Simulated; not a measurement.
**GeS2: from the listed structure to its properties**

This session takes GeS2 and sets out to find the equilibrium cell, see whether it has a gap, which orbitals make up the states near it and how charge is shared and locate the band edges and the effective masses.

Program: an electronic-structure code. Level of theory: DFT PBEsol+D3(BJ), scalar-relativistic, plane waves, PAW. These are calculated values, not measurements.

## (1) The structure to begin with

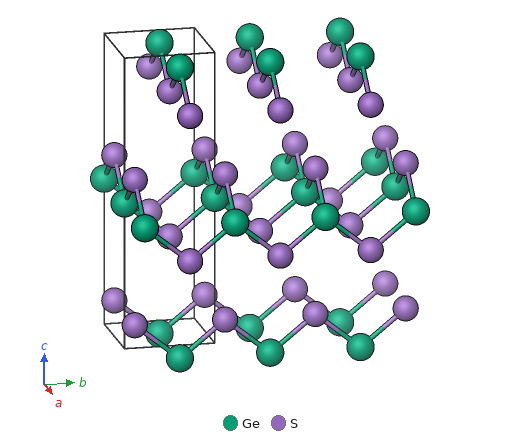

The starting structure, seen slightly off an axis (germanium teal, sulfur purple). 2×3×1 cells are drawn. Atoms on the faces are drawn again on the opposite ones.

As a file:

```
Ge S
1.0
     3.48735    0.00000    0.00000
     0.00000    3.48735    0.00000
     0.00000    0.00000   11.38043
Ge S
2 4
Direct
  0.00000 0.00000 0.50000
  0.50000 0.50000 0.00000
  0.00000 0.50000 0.87654
  0.00000 0.50000 0.37654
  0.50000 0.00000 0.62346
  0.50000 0.00000 0.12346
```

Source of the structure: the Materials Project (structure only).

## (2) Quick check of gap, pressure and forces

Contents of input.yaml:

```yaml
crystal:
  lattice:
    - [3.48734955, 0.0, 0.0]
    - [0.0, 3.48734955, 0.0]
    - [0.0, 0.0, 11.38042621]
  atoms:
    - { symbol: Ge, position: [0.0, 0.0, 0.5] }
    - { symbol: Ge, position: [0.5, 0.5, 0.0] }
    - { symbol: S, position: [0.0, 0.5, 0.87654366] }
    - { symbol: S, position: [0.0, 0.5, 0.37654366] }
    - { symbol: S, position: [0.5, 0.0, 0.62345634] }
    - { symbol: S, position: [0.5, 0.0, 0.12345634] }
basis:
  ecutwfc: 420
kpoints:
  mp_grid: { grid: [6, 6, 2] }
hamiltonian:
  xc: pbesol
  dispersion: d3bj
scf:
  occupations: { method: gaussian, width: 0.1 }
output:
  forces: true
  stress: true
  eigenvalues: true
```

Started as:

```bash
dft run input.yaml --threads 1 --pin off --max-ram 2560MiB --backend cpu --events-out ev --progress --plain --runs-dir out
```

The log of the run (excerpt; [...] marks lines left out):

```text
Warning: RAYON_NUM_THREADS=1 ignored (pool sized by the plan → 1); use --threads N
[...]
Pseudopotentials: kind: paw
Pseudopotential: Ge, paw, valence charge 14, recommended cutoff 420 eV (normal), Ge.paw
Pseudopotential: S, paw, valence charge 6, recommended cutoff 420 eV (normal), S.paw
Functional definition: PBEsol
[...]
Crystal: 6 atoms, lattice volume = 138.404 Å³
Basis set: ecut = 420 eV, 2667 PW (Γ), exchange–correlation on 48×48×160 points (8 copies of the dense FFT grid, shifted against one another)
Bands: 32, of which v1, the nominal top of the filled ones, is band 26 counted from 1 (25 counted from 0)
Symmetry: 16 space group operations
Space group: P42/nmc (ITA 137), of the structure as read, at distance tolerance 5.2e-5 Å
[...]
SCF converged after 7 iterations
Free energy (F): -12049.680219 eV
[...]
E sigma→0 (E₀):  -12049.680219 eV
Fermi energy:    5.638384 eV
[...]
--- Forces (eV/Å), atoms counted from 1 ---
  atom   1  Ge     0.00000000     0.00000000     0.00000000
  atom   2  Ge     0.00000000     0.00000000     0.00000000
  atom   3  S      0.00000000     0.00000000    -0.16527351
  atom   4  S      0.00000000     0.00000000    -0.16527351
  atom   5  S      0.00000000     0.00000000     0.16527351
  atom   6  S      0.00000000     0.00000000     0.16527351
[...]
--- Stress (GPa, compression-positive) ---
       -1.963424       0.000000       0.000000
        0.000000      -1.963424       0.000000
        0.000000       0.000000      -0.971057
  P = ⅓ Tr σ = -1.6326 GPa (-16.326 kbar)
--- Band table (eV; the first three rows and the last of 20) ---
[...]
```

Wall time 5.1 s (1 thread of Arm Neoverse V1, shared host); peak memory 0.38 GiB.

The probe gives pressure -1.6 GPa, largest force 0.17 eV/Å, gap on this mesh 1.03 eV. The gap decides the next run's mesh: 8×8×4 points and a smearing of 0.02 eV.

[end of part 1 of 3]
